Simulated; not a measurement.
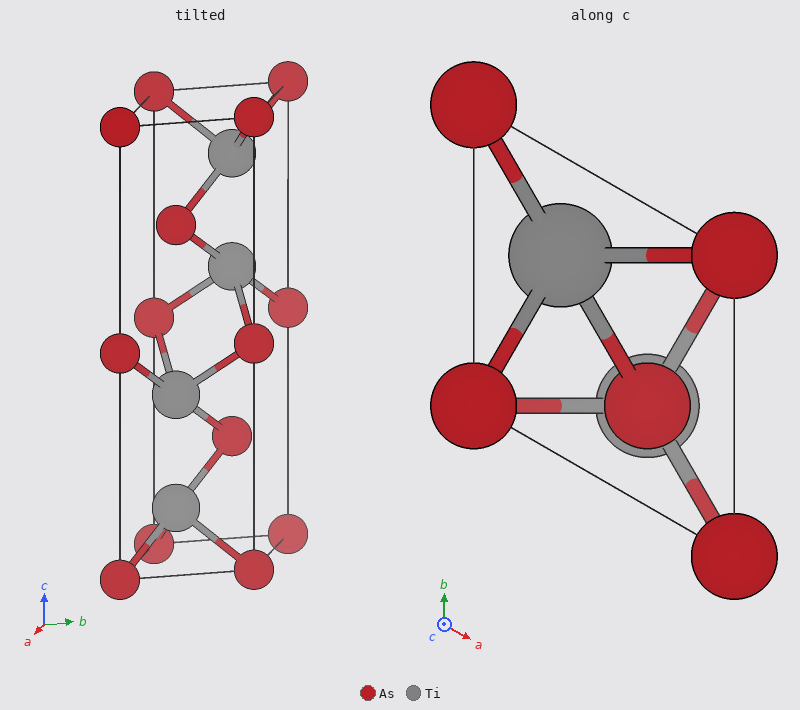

View slightly off an axis and along the c axis, drawn as a ball-and-stick model. The conventional unit cell is drawn as a box.

Cell dimensions are a = 3.66 Å, b = 3.66 Å, c = 12.32 Å, α = 90.00°, β = 90.00°, γ = 120.00°.

### Find the formula by counting the atoms in the cell.

TiAs. The cell holds 4 Ti, 4 As, counting shared atoms by their share.

### Determine the space group.

P6_3/mmc (No. 194), with As on 2a, As on 2c and Ti on 4f.

### Is the bonded network molecular, chain-like, layered or three-dimensional?

The bonds build a three-dimensional framework.

Shown is a structure as deposited in the Crystallography Open Database, scaled to 100.5 % of the listed volume, as it stood before any relaxation. It went into a calculation with the program.

At this level of theory the cell isn't at rest (stretched, at -7 GPa and force components up to 0.8 eV/Å), so its distances can differ from those at equilibrium, the more so the softer the solid.

Cost: the run behind this (8 atoms in its input) took 5.7 min (wall time) on 2 threads of Intel Xeon 6975P-C (Granite Rapids), with a peak memory of 3.2 GiB. The host was shared, and the program was a development build.
